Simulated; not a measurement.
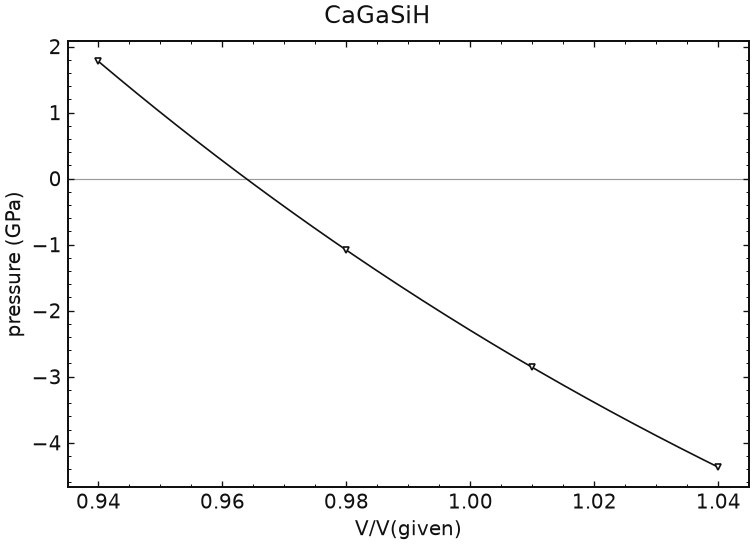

Pressure against V/V(given) for CaGaSiH, space group P3m1 (No. 156).

V(given) is 17.26 Å³/atom.

The pressure falls from 1.774 GPa at V/V(given) 0.94 to −4.371 GPa at 1.04, and changes sign near 0.96.

Method: periodic Kohn-Sham DFT of a crystal at fixed atoms, scaled to the stated factor times the given cell; pressure positive in compression. Level: PBEsol.

- method: frozen-core PAW
- relativity: scalar
- k mesh: 8×8×6
- occupations: Fermi–Dirac
- smearing width: 0.02 eV
- wave cutoff: 420 eV
- PAW set: soft_2

Structure:
```cif
data_structure
_symmetry_space_group_name_H-M 'P 1'
_symmetry_Int_Tables_number 1
_cell_length_a 4.0911
_cell_length_b 4.0911
_cell_length_c 4.7628
_cell_angle_alpha 90.000
_cell_angle_beta 90.000
_cell_angle_gamma 120.001
_cell_volume 69.04
loop_
_atom_site_label
_atom_site_type_symbol
_atom_site_fract_x
_atom_site_fract_y
_atom_site_fract_z
_atom_site_occupancy
Ca1 Ca 0.33333 0.66667 0.00000 1
Ga1 Ga 0.00000 0.00000 0.55680 1
Si1 Si 0.66667 0.33333 0.43370 1
H1 H 0.00000 0.00000 0.92500 1
```

Caveats: PAW files made with PBE; small gap, it may come from the mesh; the atomic fractions, and in a volume scan the shape, are frozen while scaling, which makes layered, chain and framework solids too stiff.

One of the inputs:
```
crystal:
  lattice:
    - [4.104693302, 0.0, 0.0]
    - [-2.052346651, 3.5547686743, 0.0]
    - [0.0, 0.0, 4.778623372]
  atoms:
    - { symbol: Ca, position: [0.3333333333, 0.6666666667, 0.0] }
    - { symbol: Ga, position: [0.0, 0.0, 0.5568] }
    - { symbol: Si, position: [0.6666666667, 0.3333333333, 0.4337] }
    - { symbol: H, position: [0.0, 0.0, 0.925] }
kpoints:
  mp_grid: { grid: [8, 8, 6] }
scf:
  occupations: { method: fermi_dirac, width: 0.02 }
hamiltonian:
  xc: pbesol
  pseudopotentials: { kind: paw }
output:
  forces: true
  stress: true
  eigenvalues: true
  efg: { contact_densities: true }
  write_density: true
  write_potential: true
  elf: true
  volumetric_format: npy
```

Run as:
```bash
dft run input.yaml --threads 1 --pin off --max-ram 4096MiB --backend cpu --events-out ev --progress --plain --runs-dir out
```

Time and hardware: 4 timed runs behind this (inputs of 4 atoms) took 7.7 to 9.7 s of wall time each, on one thread of Arm Neoverse V2. The hosts were shared with other jobs. The program was a development build.
